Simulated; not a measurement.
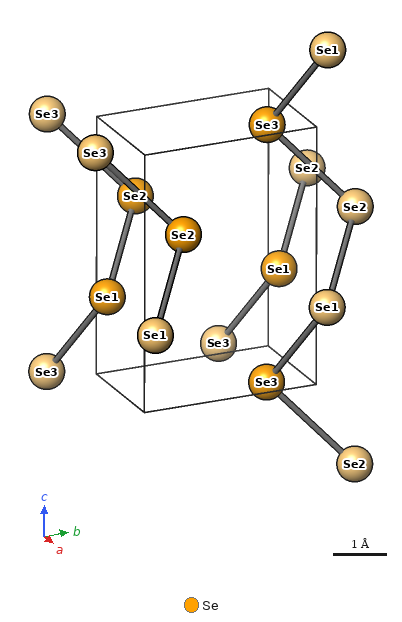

Fig. 1: The structure (ball-and-stick view of the cell of the calculation, seen slightly off an axis; neighbours outside the cell are drawn fainter; atoms are numbered from 1 in the order of the input). Near neighbours in the crystal (not all of them lie inside the picture): Se has 2 Se at 2.36 to 2.39 Å.

# Band-structure calculation of Se

- system: Se (P1, 3 atoms in the cell)
- method: DFT, PBE, all-electron LAPW, scalar-relativistic, no spin polarisation

The structure derives from an entry of the Crystallography Open Database. It belongs to a series of runs on one base structure; here: equal xy, yz and zx shear strains of +1 %. Figures and captions count atoms from 1; the log counts them from 0 in places.

## What the program printed
```
LAPW: plane waves up to 9.308 Å⁻¹, error target 1.0e-3 eV per atom; small_component_spin mean_spin; Se in spheres of 1.181 Å, 24 of its electrons in bands, Dirac shells [] (how accurate: hamiltonian.pseudopotentials.lapw.basis_error, Limitations)
Engine: dft, x86_64-unknown-linux-gnu
Pseudopotentials: kind: all_electron
Pseudopotential: Se, LAPW, valence charge 24, lapw/all_electron/scalar/gaussian/Se, Koelling and Harmon's equation, gaussian nucleus
Functional definition: PBE
  parameter kappa = 0.804
  parameter beta = 0.06672455060314922
  exchange = pbe_x(kappa = kappa, mu = beta*pi^2/3)
  correlation = pbe_c(beta = beta)
Crystal: 3 atoms, lattice volume = 81.776 Å³
Basis set: ecut = 330.0843342579989 eV, 1127 PW (Γ), exchange–correlation at level 2
Bands: 44, of which v1, the nominal top of the filled ones, is band 36 counted from 1 (35 counted from 0)
Symmetry: 1 space group operations
Space group: P1 (ITA 1), of the structure as read, at distance tolerance 4.3e-5 Å
k-points: 92 of 180 (time reversal used)
Non-local potential: Se, projectors of the file, none
Initial density: superposition of atomic densities (chi_scale 0.1, normalization cell)
Initial wavefunctions: plane waves of lowest kinetic energy (no species holds an atomic orbital)
Functional: x = pbe(κ = 0.804, μ = 0.2195149727645171), c = pbe(β = 0.06672455060314922)
iter 1 solved again at ethr=3.53e-4 eV; its pass at ethr=1.00e-1 eV (dr2=2.54e-1 eV) is discarded
SCF iter   1: F=—  HF=-198377.028408 eV  |F-HF|=—  |Δ(HF+E_count)|=         —  Δρ=2.11e-2  dr2=2.53e-1  ethr=3.53e-4  ⟨swp⟩=2.7  Hψ=25081  notcnv=0
preconditioner: auto → Resta (q_TF=auto, 2.671 Å⁻¹)  ε∞=3.0  [insulator: Δε(μ)=1.353 eV  Ē_g=12.298 eV  σ=0.030 eV  W_gap=1.00  n_scr=22 (ndim 8)  ℏωp=17.4 eV  f_vac=0.182  D(μ)=0.00/eV (n_scr^D=0)  ε∞_Penn≈3.0]
SCF iter   2: F=—  HF=-198376.969662 eV  |F-HF|=—  |Δ(HF+E_count)|=   5.87e-2  Δρ=1.18e-2  dr2=8.65e-2  ethr=3.51e-4  ⟨swp⟩=2.0  Hψ=11902  notcnv=0
iter 3 solved again at ethr=3.90e-6 eV; its pass at ethr=1.20e-4 eV (dr2=2.81e-3 eV) is discarded
SCF iter   3: F=—  HF=-198376.958222 eV  |F-HF|=—  |Δ(HF+E_count)|=   1.14e-2  Δρ=1.89e-3  dr2=2.80e-3  ethr=3.90e-6  ⟨swp⟩=2.0  Hψ=20043  notcnv=0
SCF iter   4: F=—  HF=-198376.962177 eV  |F-HF|=—  |Δ(HF+E_count)|=         —  Δρ=5.39e-4  dr2=3.28e-4  ethr=3.88e-6  ⟨swp⟩=2.0  Hψ=11142  notcnv=0
the basis was enlarged: its passes take 432.8 KiB over the memory plan, 1 of 1 planned eigensolver slots
SCF iter   5: F=—  HF=-198376.962141 eV  |F-HF|=—  |Δ(HF+E_count)|=   3.57e-5  Δρ=1.99e-4  dr2=4.26e-5  ethr=4.56e-7  ⟨swp⟩=3.0  Hψ=11966  notcnv=0
SCF iter   6: F=—  HF=-198376.962191 eV  |F-HF|=—  |Δ(HF+E_count)|=   4.96e-5  Δρ=7.51e-5  dr2=6.69e-6  ethr=5.91e-8  ⟨swp⟩=3.0  Hψ=11805  notcnv=0
SCF iter   7: F=—  HF=-198376.962194 eV  |F-HF|=—  |Δ(HF+E_count)|=   3.63e-6  Δρ=4.26e-5  dr2=1.91e-6  ethr=9.29e-9  ⟨swp⟩=3.0  Hψ=11665  notcnv=0
SCF iter   8: F=—  HF=-198376.962199 eV  |F-HF|=—  |Δ(HF+E_count)|=   4.86e-6  Δρ=1.66e-5  dr2=4.47e-7  ethr=2.65e-9  ⟨swp⟩=3.0  Hψ=11933  notcnv=0
SCF iter   9: F=-198376.962199 eV  HF=-198376.962199 eV  |F-HF|=2.95e-8  |Δ(HF+E_count)|=   1.21e-7  Δρ=4.81e-6  dr2=2.16e-8  ethr=6.21e-10  ⟨swp⟩=3.0  Hψ=11692  notcnv=0
SCF 1 converged in 9 iterations: F = -198376.962199 eV  dr2 = 2.16e-8
```

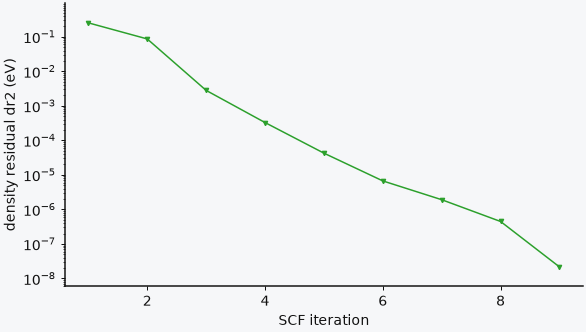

Fig. 2: Convergence of the self-consistent field: density residual dr2 against the SCF iteration. The residual falls at every step.

```
NSCF: frozen V_eff on 41 k-points
SCF converged after 9 iterations
Free energy (F): -198376.962199 eV
Harris-Foulkes:  -198376.962199 eV  (|F-HF|=2.95e-8)
Internal energy: -198376.962199 eV  (E = F + TS)
E sigma→0 (E₀):  -198376.962199 eV
Fermi energy:    7.974836 eV
--- Per-component energies (eV) ---
  E_band       = -4935.247283
  E_kinetic    = 203082.311460
  E_xc         = -7185.432370
  E_electrostatic = -394273.841289  (all electrons and nuclei)
  E_smearing   = -0.000000  (= −TS)
  E_closure    = 0.000000  (closes the sum)
  E_atoms      = -198366.516022  (free atoms, spherical and without spin; not in F)
  Σ components = -198376.962199   (vs F -198376.962199, Δ=0.00e0)
  Basis errors (estimates in eV, not in F): energy 5.2e-4 per atom: plane waves 4.8e-4 (2.8e-4 summed), levels above the bands 1.1e-120, relativity 5.6e-8, radial functions 4.4e-5, core shells 1.1e-9; eigenvalues (radial functions only) 5.1e-7; not estimated: angular momenta, meshes, grids; target (lapw.basis_error) 1.0e-3; muffin-tin radii Se 1.181 Å
--- Forces (eV/Å), atoms counted from 1 ---
  atom   1  Se     0.35107798    -0.07990947    -0.16252544
  atom   2  Se    -0.24498929     0.42444223    -0.02151465
  atom   3  Se    -0.10609206    -0.34452701     0.18404020
  max |Σ_I F_I| component: 5.75e-6 eV/Å
--- Stress (GPa, compression-positive) ---
        1.999611      -0.362771      -0.712566
       -0.362771       2.442978      -0.499584
       -0.712566      -0.499584       3.969720
  P = ⅓ Tr σ = 2.8041 GPa (28.041 kbar)
--- Band table (eV; the first three rows and the last of 92) ---
  k-point 0: bands = ["-201.0151", "-200.9918", "-200.9907", "-140.5896", "-140.5673", "-140.5655", "-140.5317", "-140.5105", "-140.5093", "-140.3225", "-140.2965", "-140.2947", "-40.8477", "-40.8332", "-40.8078", "-40.7914", "-40.7889", "-40.7459", "-40.6504", "-40.6261", "-40.6232", "-40.6056", "-40.5822", "-40.5797", "-40.5712", "-40.5398", "-40.5304", "-8.4274", "-4.3539", "-4.2652", "3.5722", "3.5762", "3.6698", "5.3580", "5.3784", "7.0006", "9.2246", "9.3801", "9.6050", "13.5665", "13.9251", "13.9373", "15.8318", "16.1226"]
  k-point 1: bands = ["-201.0151", "-200.9918", "-200.9907", "-140.5896", "-140.5673", "-140.5655", "-140.5317", "-140.5105", "-140.5093", "-140.3225", "-140.2965", "-140.2947", "-40.8536", "-40.8263", "-40.8068", "-40.7934", "-40.7850", "-40.7505", "-40.6505", "-40.6265", "-40.6227", "-40.6057", "-40.5823", "-40.5797", "-40.5697", "-40.5412", "-40.5300", "-8.2382", "-5.6211", "-3.0515", "3.1053", "3.7584", "3.8655", "5.4147", "5.7121", "6.7166", "8.9431", "9.0845", "9.2707", "14.3072", "14.3683", "14.5117", "14.7773", "15.7344"]
  k-point 2: bands = ["-201.0151", "-200.9918", "-200.9907", "-140.5896", "-140.5672", "-140.5656", "-140.5317", "-140.5106", "-140.5093", "-140.3225", "-140.2965", "-140.2947", "-40.8591", "-40.8200", "-40.8038", "-40.7956", "-40.7759", "-40.7621", "-40.6505", "-40.6268", "-40.6220", "-40.6058", "-40.5825", "-40.5795", "-40.5670", "-40.5436", "-40.5293", "-7.6821", "-6.7807", "-2.1944", "2.6371", "3.9628", "4.0267", "5.6715", "6.1253", "6.2038", "8.5803", "8.7516", "8.8120", "13.7758", "14.4940", "15.0598", "15.8849", "16.0982"]
  k-point 91: bands = ["-201.0151", "-200.9918", "-200.9907", "-140.5896", "-140.5672", "-140.5656", "-140.5317", "-140.5106", "-140.5093", "-140.3225", "-140.2965", "-140.2947", "-40.8590", "-40.8198", "-40.8035", "-40.7955", "-40.7760", "-40.7621", "-40.6506", "-40.6269", "-40.6219", "-40.6059", "-40.5825", "-40.5794", "-40.5678", "-40.5443", "-40.5283", "-7.2631", "-6.4720", "-3.2152", "1.6038", "2.7676", "3.3639", "5.4816", "5.9536", "7.1835", "9.2026", "10.0707", "10.5464", "13.7097", "15.3027", "16.4552", "16.8198", "17.9890"]
```

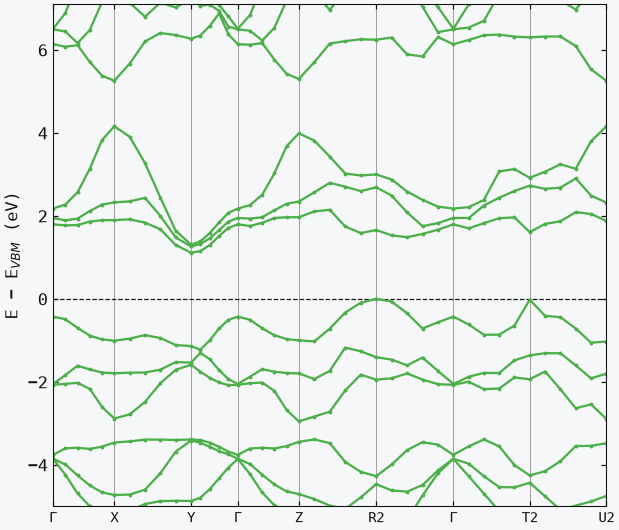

Fig. 3: Band structure along Γ–X–Y–Γ–Z–R2–Γ–T2–U2, with energies from the valence-band top. There is a gap of 1.11 eV on this path, indirect, from R2 to Y.

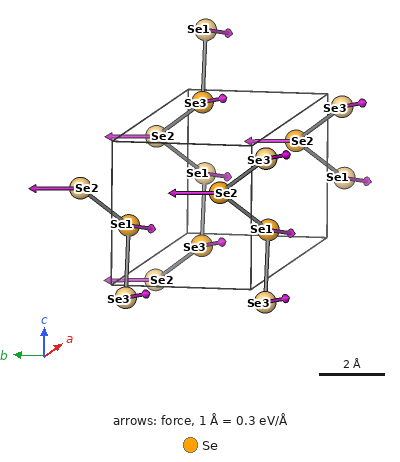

Fig. 4: Forces on the atoms as pink arrows (ball-and-stick view of the cell of the calculation, seen at an oblique angle; neighbours outside the cell are drawn fainter; atoms are numbered from 1 in the order of the input). The largest act on Se2 (0.49 eV/Å); Se3 (0.40 eV/Å); Se1 (0.40 eV/Å). The geometry is not a stationary point of this energy.

This output came from the following input.

## Input
```yaml
crystal:
  lattice:
    - [4.3661999489, 0.0218309997, 0.0218309997]
    - [-2.1641937741, 3.7703245739, 0.0079907005]
    - [0.024768, 0.024768, 4.9536]
  atoms:
    - { symbol: Se, position: [0.2254, 0.0, 0.3333333333] }
    - { symbol: Se, position: [0.0, 0.2254, 0.6666666667] }
    - { symbol: Se, position: [0.7746, 0.7746, 0.0] }
kpoints:
  mp_grid: { grid: [6, 6, 5] }
  band_path:
    path:
      - [0.0, 0.0, 0.0]
      - [0.0, -0.5, 0.0]
      - [0.0, 0.0, 0.5]
      - [0.0, 0.0, 0.0]
      - [-0.5, 0.0, 0.0]
      - [-0.5, 0.5, -0.5]
      - [0.0, 0.0, 0.0]
      - [-0.5, 0.0, -0.5]
      - [-0.5, 0.5, 0.0]
    npoints: 5
scf:
  occupations: { method: fermi_dirac, width: 0.03 }
hamiltonian:
  xc: pbe
  pseudopotentials: { kind: all_electron, lapw: { basis_error: 0.001 } }
output:
  forces: true
  stress: true
  eigenvalues: true
```

Launch command:
```bash
dft run input.yaml --threads 1 --pin off --max-ram 4096MiB --backend cpu --events-out ev --progress --plain --runs-dir out
```

## Summary

| quantity | value |
| --- | --- |
| outcome | converged |
| space group (tolerance 0.01 Å) | P1 (1) |
| electrons in bands | 72 |
| free energy | −198376.9622 eV |
| Fermi energy | 7.975 eV |
| gap on the k-point mesh | 1.26 eV |
| pressure | 2.80 GPa |
| largest force (length of the vector) | 0.491 eV/Å |
| hardware | 1 thread of Intel Xeon (Sapphire Rapids), 64 GiB of memory available, shared host |
| wall time | 2 min |
| peak memory | 0.65 GiB |
